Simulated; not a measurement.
## Run report: Rh, geometry relaxation

Rh (Fm-3m, 1 atom in the cell), set up with DFT, PBEsol, dispersion d3bjatm, plane waves, PAW.

The structure derives from an entry of the Crystallography Open Database.

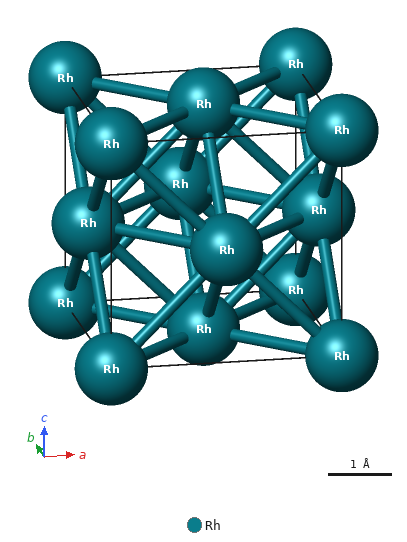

The structure as given in the input (ball-and-stick view of the cell 4 times as large as that of the calculation, set on its symmetry axes, seen at an oblique angle). Near neighbours in the crystal (not all of them lie inside the picture): Rh has 12 Rh at 2.67 Å.

**Input file**
```yaml
crystal:
  lattice:
    - [0.0, 1.8899965804, 1.8899965804]
    - [1.8899965804, 0.0, 1.8899965804]
    - [1.8899965804, 1.8899965804, 0.0]
  atoms:
    - { symbol: Rh, position: [0.0, 0.0, 0.0] }
basis:
  ecutrho_ratio: 8
kpoints:
  mp_grid: { grid: [20, 20, 20] }
hamiltonian:
  xc: pbesol
  pseudopotentials: { kind: paw, source: jth }
  dispersion: d3bjatm
scf:
  occupations: { method: fermi_dirac, width: 0.15 }
output:
  forces: true
  eigenvalues: true
  stress: true
relax:
  adjacent_minimum: "off"
  f_tol: 0.001
  max_steps: 60
  cell: { stress_tol: 0.01 }
```

Hardware: 1 thread of AMD EPYC (Zen 3), 32 GiB of memory available, shared host.

Launch command:
```bash
dft run input.yaml --threads 1 --pin off --max-ram 3072MiB --backend cpu --events-out ev --progress --plain --runs-dir out
```

**Output**
```
Error: inconsistent input (hamiltonian.pseudopotentials.source, hamiltonian.xc, hamiltonian.pseudopotentials.xc_functional): this build's library has no table of `source: jth` for `kind: paw` and the PBEsol files: it has one for `kind: paw` and the PBE files, or for `kind: paw` and the LDA files. Leave `source` out
```

**What the run reported**

| quantity | value |
| --- | --- |
| outcome | refused by the program |
| space group (tolerance 0.01 Å) | Fm-3m (225) |

**What went wrong**

Settings noted for this run: hamiltonian.pseudopotentials set to {"kind": "paw", "source": "jth"}; basis.ecutrho_ratio set to 8; hamiltonian.dispersion set to d3bjatm; basis.ecutwfc removed. The program refused the input: “inconsistent input (hamiltonian.pseudopotentials.source, hamiltonian.xc, hamiltonian.pseudopotentials.xc_functional): this build's library has no table of `source: jth` for `kind: paw` and the PBEsol files: it has one for `kind: paw` and the PBE files, or for `kind: paw` and the LDA files. Leave `source` out” Results are sensitive to the k-point mesh.

Cost: the run behind this lasted 0.05 s of wall time on one thread of AMD EPYC 7R43 (Zen 3). The machine was shared, so the time is rough. The program was a development build.
